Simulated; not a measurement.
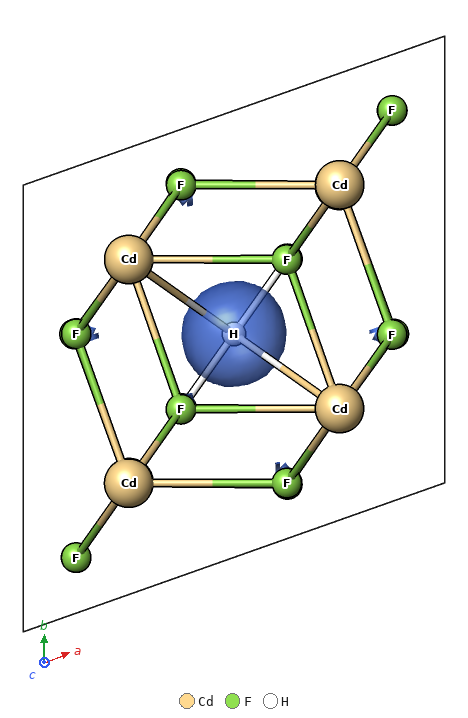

Figure. Interstitial H in CdF2 (36-site supercell, relaxed). Spin density (up less down): blue surfaces at +0.1, none at −0.1 e/Å³, in the supercell (defect at the centre) seen along the c axis.

Host space group Fm-3m; k mesh 2×2×2, Gaussian smearing of 0.05 eV; spin-polarised. Periodic copies of the defect are only 7.6 Å apart, so its states may overlap. The defect started at one place with small seeded moments; other sites and spin states weren't tried.

The calculation used an electronic-structure code, DFT PBE, scalar-relativistic, plane waves, PAW.

Core electrons are frozen (PAW), so the fields are smoothed inside the atomic spheres.

**What does the spin density show?**

The supercell carries 1.0 μB. The unpaired spin is localised: about 95 % of it stands above the even share that like atoms far from the site hold, and about 95 % lies on the nine atoms within 2.4 Å of the site, out of 37. The largest shares are on the H atom at the site (70 %). Shares are sums over atomic cells sized by the Bader volumes, so neighbours' cells catch the tails of the central atom's orbitals, and their own moments can be near zero or opposite.

Timing: 3 timed runs behind this (inputs of 36 to 37 atoms) took 6.7 to 88 s of wall time each, on 4 threads of Intel Xeon Platinum 8581C (Emerald Rapids). Launch command: `dft run input.yaml --threads 4 --pin off --max-ram 10240MiB --backend cpu --events-out ev --progress --plain --runs-dir out`. The hosts were shared with other jobs. The program was a development build.
